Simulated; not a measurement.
# SrAs2Pd2: elastic constants, part 2 of 4

The task, for SrAs2Pd2: relax the cell, relax to small forces and stress and get the elastic tensor.

DFT PBE, scalar-relativistic, plane waves, PAW. Earlier steps stand in the parts before.

### 3 Full relaxation

The input, input.yaml:

```yaml
crystal:
  lattice:
    - [-2.1990276831, 2.1990276831, 5.1545536851]
    - [2.1990276831, -2.1990276831, 5.1545536851]
    - [2.1990276831, 2.1990276831, -5.1545536851]
  atoms:
    - { symbol: Sr, position: [0.0, 0.0, 0.0] }
    - { symbol: As, position: [0.62379278, 0.62379278, 0.0] }
    - { symbol: As, position: [0.37620722, 0.37620722, 0.0] }
    - { symbol: Pd, position: [0.75, 0.25, 0.5] }
    - { symbol: Pd, position: [0.25, 0.75, 0.5] }
basis:
  ecutwfc: 420
kpoints:
  mp_grid: { grid: [12, 12, 12] }
hamiltonian:
  xc: pbe
scf:
  occupations: { method: gaussian, width: 0.1 }
output:
  forces: true
  stress: true
  eigenvalues: true
  write_density: true
  write_potential: true
  elf: true
  volumetric_format: npy
relax:
  adjacent_minimum: "off"
  f_tol: 0.005
  max_steps: 80
  cell: { stress_tol: 0.05 }
```

The run is started by

```bash
$ dft run input.yaml --threads 2 --pin off --max-ram 5120MiB --backend cpu --events-out ev --progress --plain --runs-dir out
```

Log:

```text
Warning: RAYON_NUM_THREADS=2 ignored (pool sized by the plan → 2); use --threads N
Engine: dft, aarch64-unknown-linux-gnu
Pseudopotentials: kind: paw
Pseudopotential: Sr, paw, valence charge 10, recommended cutoff 420 eV (normal), Sr.paw
Pseudopotential: As, paw, valence charge 15, recommended cutoff 420 eV (normal), As.paw
Pseudopotential: Pd, paw, valence charge 18, recommended cutoff 420 eV (normal), Pd.paw
Functional definition: PBE
  parameter kappa = 0.804
  parameter beta = 0.06672455060314922
  exchange = pbe_x(kappa = kappa, mu = beta*pi^2/3)
  correlation = pbe_c(beta = beta)
Crystal: 5 atoms, lattice volume = 99.704 Å³
Basis set: ecut = 420 eV, 1977 PW (Γ), exchange–correlation on 90×90×90 points (8 copies of the dense FFT grid, shifted against one another)
Bands: 46, of which v1, the nominal top of the filled ones, is band 38 counted from 1 (37 counted from 0)
Symmetry: 16 space group operations
Space group: I4/mmm (ITA 139), of the structure as read, at distance tolerance 4.6e-5 Å
k-points: 163 of 1728
Non-local potential: Sr, projectors of the file, l = 0: 3, l = 1: 2, l = 2: 2
Non-local potential: As, projectors of the file, l = 0: 2, l = 1: 2, l = 2: 3, l = 3: 1
Non-local potential: Pd, projectors of the file, l = 0: 2, l = 1: 2, l = 2: 2, l = 3: 1
PAW form: soft (Blöchl's): semilocal exchange-correlation on the pseudo side does not see the compensation charge
PAW one-centre angular grid: Sr, 110 points (default); XC on 64 Gauss nodes
PAW one-centre angular grid: As, 590 points (default); XC on 64 Gauss nodes
PAW one-centre angular grid: Pd, 590 points (default); XC on 64 Gauss nodes
Initial density: superposition of atomic densities (neutral atoms: chi_scale 0, normalization atom), corrected by the library's trained network
Initial wavefunctions: pseudopotential atomic-orbital guess
Functional: x = pbe(κ = 0.804, μ = 0.2195149727645171), c = pbe(β = 0.06672455060314922)
SCF iter   1: F=—  HF=-27206.027489 eV  |F-HF|=—  |Δ(HF+E_count)|=         —  Δρ=3.12e-3  dr2=1.89e-2  ethr=1.77e-3  ⟨swp⟩=7.0  Hψ=31184  notcnv=0  defer=65
preconditioner: auto → Kerker (q_TF=auto, 2.608 Å⁻¹)  [metal: Δε(μ)=0.007 eV  Ē_g=9.855 eV  σ=0.100 eV  W_gap=0.04  n_scr=32 (ndim 8)  ℏωp=22.9 eV  f_vac=0.001  D(μ)=1.86/eV (n_scr^D=10)]
SCF iter   2: F=—  HF=-27206.031373 eV  |F-HF|=—  |Δ(HF+E_count)|=   3.88e-3  Δρ=1.20e-3  dr2=2.03e-3  ethr=2.49e-5  ⟨swp⟩=2.0  Hψ=10969  notcnv=0  defer=95
SCF iter   3: F=—  HF=-27206.031346 eV  |F-HF|=—  |Δ(HF+E_count)|=   2.71e-5  Δρ=5.87e-4  dr2=6.57e-4  ethr=2.67e-6  ⟨swp⟩=1.8  Hψ=7602  notcnv=0  defer=95
SCF iter   4: F=—  HF=-27206.031287 eV  |F-HF|=—  |Δ(HF+E_count)|=   5.89e-5  Δρ=1.22e-4  dr2=1.50e-5  ethr=8.65e-7  ⟨swp⟩=2.0  Hψ=9533  notcnv=0  defer=95
SCF iter   5: F=—  HF=-27206.031365 eV  |F-HF|=—  |Δ(HF+E_count)|=   7.84e-5  Δρ=5.00e-5  dr2=1.91e-6  ethr=1.97e-8  ⟨swp⟩=2.0  Hψ=11972  notcnv=0  defer=95
SCF iter   6: F=—  HF=-27206.031365 eV  |F-HF|=—  |Δ(HF+E_count)|=   2.30e-7  Δρ=1.80e-5  dr2=3.53e-7  ethr=2.52e-9  ⟨swp⟩=2.0  Hψ=11855  notcnv=0  defer=95
SCF iter   7: F=-27206.031365 eV  HF=-27206.031366 eV  |F-HF|=1.39e-8  |Δ(HF+E_count)|=   1.82e-7  Δρ=6.15e-6  dr2=6.37e-8  ethr=1.32e-10  ⟨swp⟩=14.2  Hψ=57664  notcnv=0
SCF 1 converged in 7 iterations: F = -27206.031365 eV  dr2 = 6.37e-8
relax step   1: F+E_penalty+E_count = -27206.03136550 eV  Δ(F+E_penalty+E_count) = +0.000e0 eV  max|allowed force component| = 2.174e-2 eV/Å  Δτ_max = 0.0000 Å  P = +1.904 GPa  Ω = 99.704 Å³  (7 SCF iters, dr2 threshold 1.00e-7 eV, accepted)
Crystal: 5 atoms, lattice volume = 102.328 Å³
Basis set: ecut = 420 eV, 2025 PW (Γ), exchange–correlation on 90×90×90 points (8 copies of the dense FFT grid, shifted against one another)
Initial density: handed on by an earlier stage of this run
Initial wavefunctions: those handed on with the density
iter 1 solved again at ethr=6.83e-5 eV; its pass at ethr=3.10e-3 eV (dr2=5.19e-2 eV) is discarded
SCF iter   1: F=—  HF=-27206.053455 eV  |F-HF|=—  |Δ(HF+E_count)|=         —  Δρ=4.52e-3  dr2=5.21e-2  ethr=6.83e-5  ⟨swp⟩=1.5  Hψ=35495  notcnv=0
preconditioner: auto → Kerker (q_TF=auto, 2.596 Å⁻¹)  [metal: Δε(μ)=0.001 eV  Ē_g=9.754 eV  σ=0.100 eV  W_gap=0.00  n_scr=32 (ndim 8)  ℏωp=22.6 eV  f_vac=0.000  D(μ)=1.91/eV (n_scr^D=10)]
SCF iter   2: F=—  HF=-27206.046915 eV  |F-HF|=—  |Δ(HF+E_count)|=   6.54e-3  Δρ=2.21e-3  dr2=1.69e-2  ethr=6.83e-5  ⟨swp⟩=1.0  Hψ=7498  notcnv=0
SCF iter   3: F=—  HF=-27206.043555 eV  |F-HF|=—  |Δ(HF+E_count)|=   3.36e-3  Δρ=6.26e-4  dr2=1.89e-3  ethr=2.22e-5  ⟨swp⟩=1.9  Hψ=8153  notcnv=0
SCF iter   4: F=—  HF=-27206.043104 eV  |F-HF|=—  |Δ(HF+E_count)|=   4.50e-4  Δρ=2.44e-4  dr2=1.23e-4  ethr=2.49e-6  ⟨swp⟩=2.0  Hψ=9587  notcnv=0
SCF iter   5: F=—  HF=-27206.043160 eV  |F-HF|=—  |Δ(HF+E_count)|=   5.61e-5  Δρ=7.78e-5  dr2=1.05e-5  ethr=1.61e-7  ⟨swp⟩=2.0  Hψ=12379  notcnv=0
SCF iter   6: F=—  HF=-27206.043150 eV  |F-HF|=—  |Δ(HF+E_count)|=   1.09e-5  Δρ=4.44e-5  dr2=2.45e-6  ethr=1.38e-8  ⟨swp⟩=2.0  Hψ=12385  notcnv=0
SCF iter   7: F=-27206.043150 eV  HF=-27206.043150 eV  |F-HF|=9.56e-8  |Δ(HF+E_count)|=   1.37e-7  Δρ=1.21e-5  dr2=2.24e-7  ethr=6.58e-10  ⟨swp⟩=9.7  Hψ=59138  notcnv=0
SCF 2 converged in 7 iterations: F = -27206.043150 eV  dr2 = 2.24e-7
relax step   2: F+E_penalty+E_count = -27206.04314963 eV  Δ(F+E_penalty+E_count) = -1.178e-2 eV  max|allowed force component| = 5.894e-2 eV/Å  Δτ_max = 0.0061 Å  P = -0.361 GPa  Ω = 102.328 Å³  energy of the carried Pulay correction = -5.333e-4 eV  (7 SCF iters, dr2 threshold 5.00e-7 eV, accepted)
Crystal: 5 atoms, lattice volume = 101.959 Å³
Basis set: ecut = 420 eV, 2009 PW (Γ), exchange–correlation on 90×90×90 points (8 copies of the dense FFT grid, shifted against one another)
iter 1 solved again at ethr=1.45e-6 eV; its pass at ethr=3.10e-3 eV (dr2=1.10e-3 eV) is discarded
SCF iter   1: F=—  HF=-27206.044021 eV  |F-HF|=—  |Δ(HF+E_count)|=         —  Δρ=7.39e-4  dr2=1.28e-3  ethr=1.45e-6  ⟨swp⟩=2.3  Hψ=31029  notcnv=0
preconditioner: auto → Kerker (q_TF=auto, 2.598 Å⁻¹)  [metal: Δε(μ)=0.015 eV  Ē_g=9.717 eV  σ=0.100 eV  W_gap=0.08  n_scr=32 (ndim 8)  ℏωp=22.7 eV  f_vac=0.000  D(μ)=1.94/eV (n_scr^D=10)]
SCF iter   2: F=—  HF=-27206.043865 eV  |F-HF|=—  |Δ(HF+E_count)|=   1.55e-4  Δρ=3.36e-4  dr2=3.68e-4  ethr=1.45e-6  ⟨swp⟩=1.0  Hψ=7500  notcnv=0
SCF iter   3: F=—  HF=-27206.043872 eV  |F-HF|=—  |Δ(HF+E_count)|=   6.81e-6  Δρ=1.02e-4  dr2=4.84e-5  ethr=4.84e-7  ⟨swp⟩=1.6  Hψ=7816  notcnv=0
SCF iter   4: F=—  HF=-27206.043861 eV  |F-HF|=—  |Δ(HF+E_count)|=   1.14e-5  Δρ=4.11e-5  dr2=3.42e-6  ethr=6.37e-8  ⟨swp⟩=2.0  Hψ=9316  notcnv=0
SCF iter   5: F=—  HF=-27206.043860 eV  |F-HF|=—  |Δ(HF+E_count)|=   7.26e-7  Δρ=1.36e-5  dr2=3.26e-7  ethr=4.49e-9  ⟨swp⟩=2.0  Hψ=12379  notcnv=0
SCF iter   6: F=-27206.043859 eV  HF=-27206.043859 eV  |F-HF|=1.43e-8  |Δ(HF+E_count)|=   3.70e-7  Δρ=7.99e-6  dr2=7.18e-8  ethr=4.29e-10  ⟨swp⟩=10.8  Hψ=63330  notcnv=0
SCF 3 converged in 6 iterations: F = -27206.043859 eV  dr2 = 7.18e-8
relax step   3: F+E_penalty+E_count = -27206.04385946 eV  Δ(F+E_penalty+E_count) = -7.098e-4 eV  max|allowed force component| = 1.981e-2 eV/Å  Δτ_max = 0.0017 Å  P = -0.021 GPa  Ω = 101.959 Å³  energy of the carried Pulay correction = -4.591e-4 eV  (6 SCF iters, dr2 threshold 4.48e-7 eV, accepted)
Crystal: 5 atoms, lattice volume = 101.952 Å³
iter 1 solved again at ethr=1.44e-8 eV; its pass at ethr=3.10e-3 eV (dr2=1.09e-5 eV) is discarded
SCF iter   1: F=—  HF=-27206.043902 eV  |F-HF|=—  |Δ(HF+E_count)|=         —  Δρ=1.12e-4  dr2=1.06e-5  ethr=1.44e-8  ⟨swp⟩=2.3  Hψ=30704  notcnv=0
preconditioner: auto → Kerker (q_TF=auto, 2.598 Å⁻¹)  [metal: Δε(μ)=0.018 eV  Ē_g=9.726 eV  σ=0.100 eV  W_gap=0.10  n_scr=32 (ndim 8)  ℏωp=22.7 eV  f_vac=0.000  D(μ)=1.94/eV (n_scr^D=10)]
SCF iter   2: F=—  HF=-27206.043901 eV  |F-HF|=—  |Δ(HF+E_count)|=   1.13e-6  Δρ=5.45e-5  dr2=2.20e-6  ethr=1.40e-8  ⟨swp⟩=1.0  Hψ=7504  notcnv=0
SCF iter   3: F=—  HF=-27206.043901 eV  |F-HF|=—  |Δ(HF+E_count)|=   2.06e-7  Δρ=1.11e-5  dr2=1.68e-7  ethr=2.90e-9  ⟨swp⟩=1.3  Hψ=7630  notcnv=0
iter 4 did not close the SCF: its close was put off for the readings that it lacked (scf_convergence_deferred on its scf_iter line)
SCF iter   4: F=-27206.043900 eV  HF=-27206.043901 eV  |F-HF|=9.88e-9  |Δ(HF+E_count)|=   1.44e-8  Δρ=2.64e-6  dr2=1.43e-8  ethr=2.21e-10  ⟨swp⟩=2.1  Hψ=9691  notcnv=0
iter 5 did not close the SCF: its close was put off for the readings that it lacked (scf_convergence_deferred on its scf_iter line)
SCF iter   5: F=-27206.043900 eV  HF=-27206.043901 eV  |F-HF|=4.27e-9  |Δ(HF+E_count)|=   2.38e-9  Δρ=1.18e-6  dr2=3.57e-9  ethr=1.88e-11  ⟨swp⟩=2.0  Hψ=12317  notcnv=0
SCF iter   6: F=-27206.043901 eV  HF=-27206.043901 eV  |F-HF|=2.98e-10  |Δ(HF+E_count)|=   1.87e-9  Δρ=7.11e-7  dr2=7.79e-10  ethr=4.69e-12  ⟨swp⟩=5.9  Hψ=42625  notcnv=0
SCF 4 converged in 6 iterations: F = -27206.043901 eV  dr2 = 7.79e-10
relax step   4: F+E_penalty+E_count = -27206.04390050 eV  Δ(F+E_penalty+E_count) = -4.104e-5 eV  max|allowed force component| = 3.736e-3 eV/Å  Δτ_max = 0.0014 Å  P = +0.008 GPa  Ω = 101.952 Å³  energy of the carried Pulay correction = -4.577e-4 eV  (6 SCF iters, dr2 threshold 2.45e-8 eV, accepted)
Initial wavefunctions: pseudopotential atomic-orbital guess (no wavefunctions were taken with the density)
iter 1 solved again at ethr=3.44e-6 eV; its pass at ethr=3.10e-3 eV (dr2=2.61e-3 eV) is discarded
SCF iter   1: F=—  HF=-27206.044084 eV  |F-HF|=—  |Δ(HF+E_count)|=         —  Δρ=1.48e-4  dr2=6.11e-7  ethr=3.44e-6  ⟨swp⟩=3.1  Hψ=48103  notcnv=0
eigensolver tolerance schedule: the retry pair's looser diagonalisation over-reported the residual by 4272.74 of it (diagonalisation noise at an unbounded share of the residual, at the tolerance the schedule requests for it); recorded, not acted on — ethr = c·dr2/N_el stays at c = 1.0e-1
SCF iter   2: F=—  HF=-27206.044292 eV  |F-HF|=—  |Δ(HF+E_count)|=   2.08e-4  Δρ=7.56e-5  dr2=1.73e-7  ethr=8.05e-10  ⟨swp⟩=3.4  Hψ=18943  notcnv=0
SCF iter   3: F=—  HF=-27206.044335 eV  |F-HF|=—  |Δ(HF+E_count)|=   4.26e-5  Δρ=9.64e-6  dr2=8.01e-9  ethr=2.28e-10  ⟨swp⟩=2.7  Hψ=12892  notcnv=0
SCF iter   4: F=—  HF=-27206.044335 eV  |F-HF|=—  |Δ(HF+E_count)|=   6.47e-7  Δρ=9.94e-7  dr2=4.80e-10  ethr=1.05e-11  ⟨swp⟩=2.0  Hψ=12336  notcnv=0
SCF iter   5: F=—  HF=-27206.044335 eV  |F-HF|=—  |Δ(HF+E_count)|=  4.69e-10  Δρ=3.28e-7  dr2=5.98e-11  ethr=1.00e-12  ⟨swp⟩=2.9  Hψ=13082  notcnv=0
SCF iter   6: F=-27206.044335 eV  HF=-27206.044335 eV  |F-HF|=3.64e-12  |Δ(HF+E_count)|=  3.27e-10  Δρ=1.00e-7  dr2=9.45e-12  ethr=1.00e-12  ⟨swp⟩=6.5  Hψ=34100  notcnv=0
SCF 5 converged in 6 iterations: F = -27206.044335 eV  dr2 = 9.45e-12
relax step   5: F+E_penalty+E_count = -27206.04433530 eV  Δ(F+E_penalty+E_count) = -4.348e-4 eV  max|allowed force component| = 3.801e-3 eV/Å  Δτ_max = 0.0000 Å  P = +0.005 GPa  Ω = 101.952 Å³  stress off target by 1.29e-2 GPa  SCF on the basis re-selected at this cell (its energy is not comparable with the rows above)  (6 SCF iters)
basis re-selected at this cell: Δ(F+E_penalty+E_count) = -4.348e-4 eV, ΔP = -0.003 GPa vs the last step (what re-selecting the basis moved, of the pressure what is left beyond the Pulay correction that the steps carried, after the strain that the cell walked since its last selection, with what the two solves' SCF thresholds leave and, on support functions, any second-order correction that the steps lacked; it is no measure of the basis error at this ecutwfc). This SCF's stress stands 1.29e-2 GPa from its target on what of the cell is left free (relax.cell.stress_tol is 5.00e-2 GPa) and its largest allowed force component is 3.80e-3 eV/Å (relax.f_tol is 5.00e-3 eV/Å): within both
SCF converged after 6 iterations
Free energy (F): -27206.044335 eV
Harris-Foulkes:  -27206.044335 eV  (|F-HF|=3.64e-12)
Internal energy: -27206.034646 eV  (E = F + TS)
E sigma→0 (E₀):  -27206.039490 eV
Entropy (-TS):   -0.009690 eV (-1.938 meV/atom)
Fermi energy:    13.311323 eV
--- Per-component energies (eV) ---
  E_band       = -951.824847
  E_kinetic    = 1482.051865
  E_local      = -9264.728822  (includes V_loc(G=0)·N_el)
  E_nonlocal   = -702.556570
  E_hartree    = 4259.991781
  E_xc         = -670.348960
  E_vxc        = -745.664899  (∫ρ·V_xc dr)
  E_paw        = -13868.882760  (= ΣΔE_a)
  E_vpaw       = -240.910181  (= ΣTr[D̂ρ^β])
  E_aug_tail   = 0.000422  (compensation charges beyond the density's cutoff)
  E_ewald      = -8441.561601
  E_smearing   = -0.009690  (= −TS)
  E_closure    = 0.000000  (closes the sum)
  Σ components = -27206.044335   (vs F -27206.044335, Δ=0.00e0)
--- Forces (eV/Å), atoms counted from 1 ---
  atom   1  Sr     0.00000000     0.00000000    -0.00000000
  atom   2  As     0.00000000     0.00000000     0.00380079
  atom   3  As     0.00000000     0.00000000    -0.00380079
  atom   4  Pd     0.00000000     0.00000000     0.00000000
  atom   5  Pd    -0.00000000     0.00000000     0.00000000
  max |Σ_I F_I| component: 5.03e-17 eV/Å
--- Stress (GPa, compression-positive) ---
        0.001109      -0.000000      -0.000000
       -0.000000       0.001109       0.000000
        0.000000       0.000000       0.012931
  P = ⅓ Tr σ = 0.0050 GPa (0.050 kbar)
--- Band table (eV; the first three rows and the last of 163) ---
  k-point 0: bands = ["-71.1440", "-71.1382", "-36.9182", "-36.9182", "-36.9125", "-36.9030", "-36.8705", "-36.8705", "-22.6894", "-22.6456", "-22.6456", "-22.6221", "-22.6221", "-22.6169", "-22.5740", "-22.5726", "-22.5702", "-22.5671", "-21.8813", "-3.9371", "-3.9263", "-3.9263", "0.6530", "3.0256", "7.2332", "8.6450", "8.6450", "9.3154", "9.7949", "10.0360", "10.0360", "10.8628", "10.9818", "11.1736", "11.9329", "11.9329", "11.9943", "13.8560", "13.8560", "14.1911", "15.1350", "17.1191", "17.2071", "17.5131", "17.9688", "19.1930"]
  k-point 1: bands = ["-71.1438", "-71.1384", "-36.9185", "-36.9147", "-36.9122", "-36.9033", "-36.8740", "-36.8702", "-22.6893", "-22.6457", "-22.6456", "-22.6222", "-22.6222", "-22.6169", "-22.5739", "-22.5725", "-22.5702", "-22.5671", "-21.8808", "-3.9385", "-3.9354", "-3.9317", "0.7178", "3.0251", "7.3119", "8.5145", "8.6906", "9.3913", "9.6369", "9.9467", "10.2790", "10.8276", "10.9533", "11.0951", "11.4167", "11.8796", "12.3381", "13.3362", "13.5562", "14.9055", "15.4802", "17.0602", "17.5097", "17.7575", "18.0731", "18.6482"]
  k-point 2: bands = ["-71.1432", "-71.1389", "-36.9195", "-36.9112", "-36.9052", "-36.9041", "-36.8838", "-36.8694", "-22.6893", "-22.6461", "-22.6457", "-22.6225", "-22.6223", "-22.6169", "-22.5739", "-22.5723", "-22.5702", "-22.5672", "-21.8794", "-3.9668", "-3.9465", "-3.9312", "0.8825", "3.0264", "7.4878", "8.3006", "8.8172", "9.5015", "9.5653", "9.6021", "10.6393", "10.7465", "10.8479", "10.9063", "10.9749", "11.7210", "12.4950", "12.8368", "13.1586", "15.9424", "15.9581", "16.8992", "17.6074", "17.9795", "18.5023", "18.6727"]
  k-point 162: bands = ["-71.1440", "-71.1382", "-36.9181", "-36.9181", "-36.9126", "-36.9030", "-36.8705", "-36.8705", "-22.6894", "-22.6457", "-22.6457", "-22.6221", "-22.6221", "-22.6169", "-22.5751", "-22.5715", "-22.5696", "-22.5677", "-21.8808", "-3.9717", "-3.9250", "-3.9250", "1.1834", "2.2067", "7.6432", "8.8099", "8.8099", "9.3352", "9.5220", "9.5940", "9.5940", "10.4785", "11.1754", "11.8426", "11.8426", "11.9942", "13.2841", "13.7846", "14.6929", "15.2390", "15.5909", "15.5909", "17.2666", "17.4836", "18.1433", "18.1433"]
--- Relaxed structure (4 steps of the walk, 4 accepted, 1 SCFs on fresh bases) ---
  F+E_penalty+E_count = -27206.04433530 eV   max|allowed force component| = 3.801e-3 eV/Å   (the final SCF, on the basis selected at the relaxed cell)
  cell:  # Å, volume = 101.9519 Å³
    - [-2.217172392433851, 2.217172392433851, 5.184852565804276]
    - [2.217172392433851, -2.217172392433851, 5.184852565804276]
    - [2.217172392433851, 2.217172392433851, -5.184852565804276]
  atoms:
    - { symbol: Sr, position: [1.1003830263797144e-35, 1.6546064007823755e-35, 5.131697911135751e-36] }
    - { symbol: As, position: [0.6246814068440883, 0.6246814068440883, -7.621870269356484e-35] }
    - { symbol: As, position: [0.37531859315591165, 0.37531859315591165, -7.775407406550504e-35] }
    - { symbol: Pd, position: [0.7499999999999999, 0.25, 0.5] }
    - { symbol: Pd, position: [0.25, 0.7499999999999999, 0.5] }
```

Run time: 1.8 min. Hardware: 2 threads of Arm Neoverse V1, shared host; peak memory 0.82 GiB.

Step by step:

| step | E - E(step 1) (eV/cell) | largest force component (eV/Å) | pressure (GPa) | volume (Å³) |
| --- | --- | --- | --- | --- |
| 1 | 0.0000 | 0.0217 | 1.90 | 99.70 |
| 2 | -0.0118 | 0.0589 | -0.36 | 102.33 |
| 3 | -0.0125 | 0.0198 | -0.02 | 101.96 |
| 4 | -0.0125 | 0.0037 | 0.01 | 101.95 |
| 5 | -0.0130 | 0.0038 | 0.01 | 101.95 |

Step 1 is the start. Step 5 repeats the geometry before it on a plane-wave basis chosen anew for that cell, so its energy need not be comparable with the rows above.

Lengths and angles in the start's conventional setting:

|  | before | after | change |
| --- | --- | --- | --- |
| a (Å) | 4.398 | 4.434 | +0.8 % |
| b (Å) | 4.398 | 4.434 | +0.8 % |
| c (Å) | 10.309 | 10.370 | +0.6 % |
| volume (Å³/atom) | 19.94 | 20.39 | +2.3 % |
| shortest distance (Å) | 2.552 | 2.570 | +0.7 % |
| space group (0.01 Å) | I4/mmm | I4/mmm | same |

Forces and stress were held to the start's 16 operations: a distortion of lower symmetry was not tested.

The maps below are laid out on this run's own conventional cell (a, b, c = 4.434, 4.434, 10.370 Å).

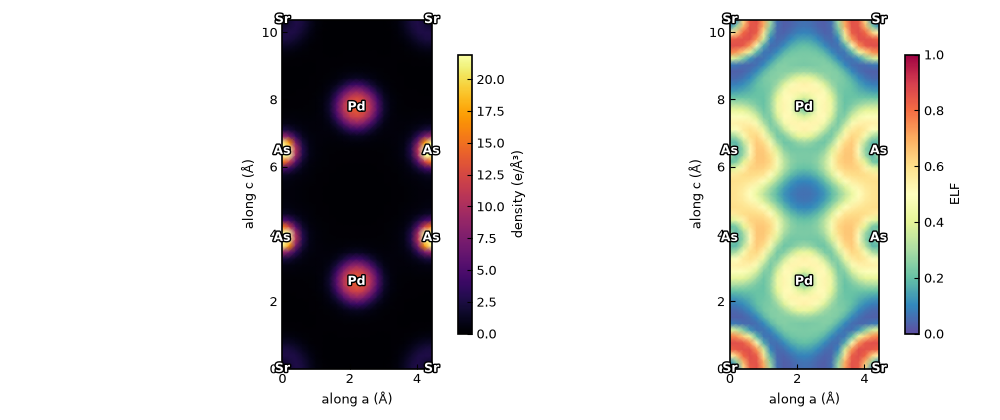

Density (left) and ELF (right) in a lattice plane of the grid's cell (edges 4.43 and 10.37 Å, at 0.000 of the third edge), which holds Sr and As and Pd. Only atoms in the plane are labelled; the density scale stops at 21.94 e/Å³. Both are smooth fields of the valence electrons: close to the nuclei they are not physical.

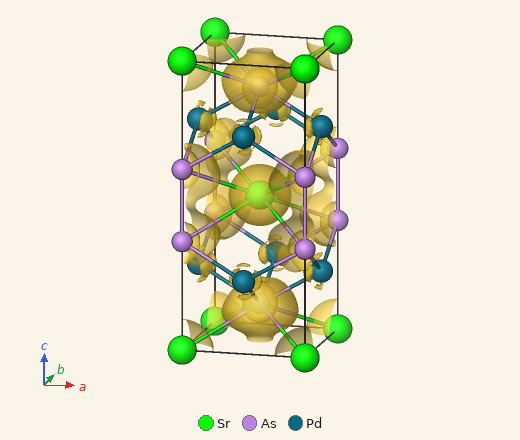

Surface of ELF = 0.54, drawn in one cell.

Maxima of ELF outside the ion cores: 0.66 beside As, off the lines to its neighbours, 0.9 Å from As; 0.60 on the As–As line, 0.9 Å from As.

[end of part 2 of 4]
